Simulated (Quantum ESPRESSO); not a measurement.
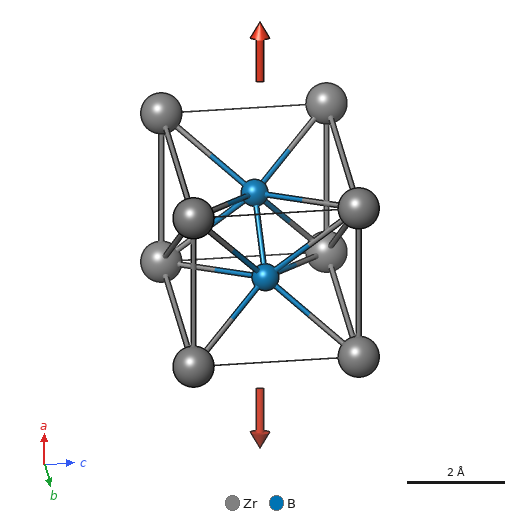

ZrB2, AlB₂ type, space group P6/mmm (No. 191). The run's cell of 3 atoms is drawn unstrained, with atoms on its boundary repeated; the arrows mark the Cartesian direction x (along a), along which it is stretched or compressed while the other dimensions are held. The atoms were relaxed at each strain. The cell is a structure as deposited in the Crystallography Open Database.

Alike in all runs: Quantum ESPRESSO 7.5; functional PBEsol; potentials GBRV 1.5 PBEsol; cutoff 612 eV; k mesh 10 × 10 × 8 on the run's cell of 3 atoms; occupations fermi-dirac, width 0.05 eV; no spin polarisation; no spin-orbit coupling. Stress is positive in compression.

```tsv
strain (%)	ΔE (meV/atom)	stress along x (GPa)	stress across, y (GPa)
−4	20.7	21.09	-1.45
−2	2.3	7.86	-2.82
−1	?	?	?
0	0.0	-3.97	-3.97
+1	4.3	-9.38	-4.48
+2	11.9	-14.43	-4.96
+4	36.4	-23.49	-5.86
```

Q: Fit the stress along the strain with a parabola, read off its slope at zero strain, and fill in the missing row.

A: The slope at zero strain is -557 GPa per unit strain, so the relaxed-ion stiffness of this cell along x (C11 in these Cartesian axes) is about 560 GPa. The fit puts the stress at −1 % at 1.77 GPa. The run gave 1.77 GPa along, -3.42 GPa across and ΔE = -0.7 meV/atom.

Q: At which strain does the stress along the strained direction vanish?

A: Near −0.7 %: the cell as given is stretched along it at this level of theory (-4.0 GPa), so the energy is least there and not at zero.

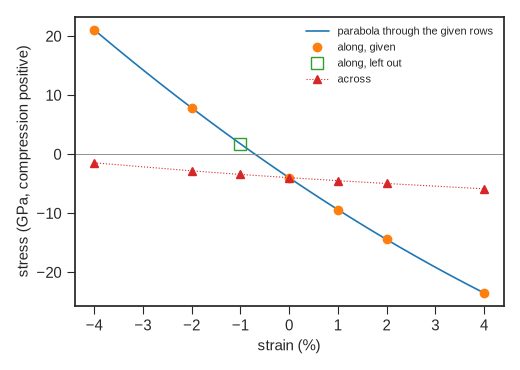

Stress against strain.

Caveat: the slope belongs to a cell under 4 GPa of tension, not to the crystal at rest.

Timing: 7 timed runs behind this (PBEsol relaxation; inputs of 3 atoms) needed 8.5 to 43 s of wall time each (median 33 s), on 2 MPI ranks of Arm Neoverse V1. Launch command: `OMP_NUM_THREADS=1 mpirun -n 2 pw.x -nk 2 -in pw.in > pw.out`. The hosts were shared with other jobs, which can slow a run.
